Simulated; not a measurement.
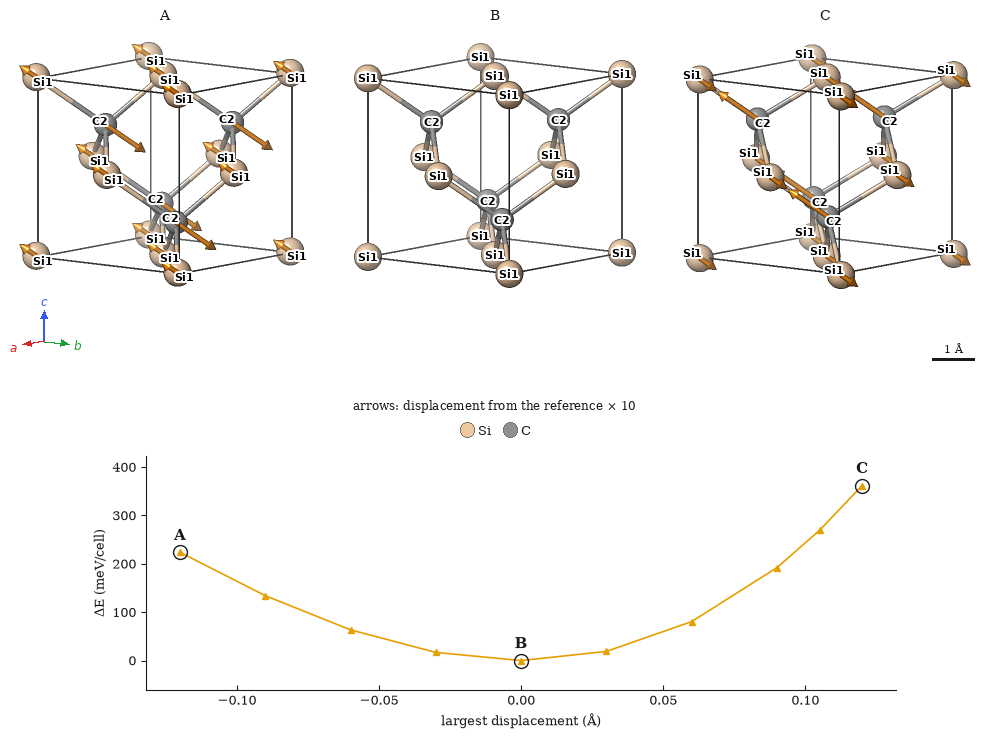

Energy scan for crystalline SiC (F-43m), in which a normal mode at the zone centre (one arbitrary combination within a set of 3 degenerate modes) is frozen in with the cell fixed, the amplitude being the largest displacement of an atom. The lettered frames are marked on the plot. The picture is a ball-and-stick view of the conventional cell (4 times the calculation's cell), seen from a free direction. Orange arrows: displacements from the reference. Lengths and directions refer to the drawn axes.

Computed with DFT PBE, scalar-relativistic, plane waves, PAW. Settings: plane-wave cutoff 420 eV; k-point mesh 12 × 12 × 12; occupations gaussian; smearing width 0.05 eV; no spin polarisation. Energies (free energies at the smearing named) are counted from the cell as listed in its source, which wasn't relaxed.

Describe the profile.

Answer. The harmonic wavenumber of the mode is 794 cm⁻¹, a stable vibration. The lowest computed point lies at the amplitude 0.00 Å (0 meV/cell). The end points stand at 224 meV/cell (−0.12 Å) and 362 meV/cell (0.12 Å). The well is lopsided: at ±0.120 Å the energy is 1.6 times higher on the positive side. At the highest point the shortest interatomic distance is 1.71 Å, against 1.88 Å in the reference.

Wall time of the runs, where recorded: PBE single point (10 runs, 2 atoms), 1.5 to 2.1 s each on 1 to 2 threads; PBE phonon run, 5.2 s on 2 threads. They ran on Arm Neoverse V1 or Arm Neoverse V2. The times give a sense of scale, and aren't a controlled comparison. The hosts were shared, and the program was a development build.
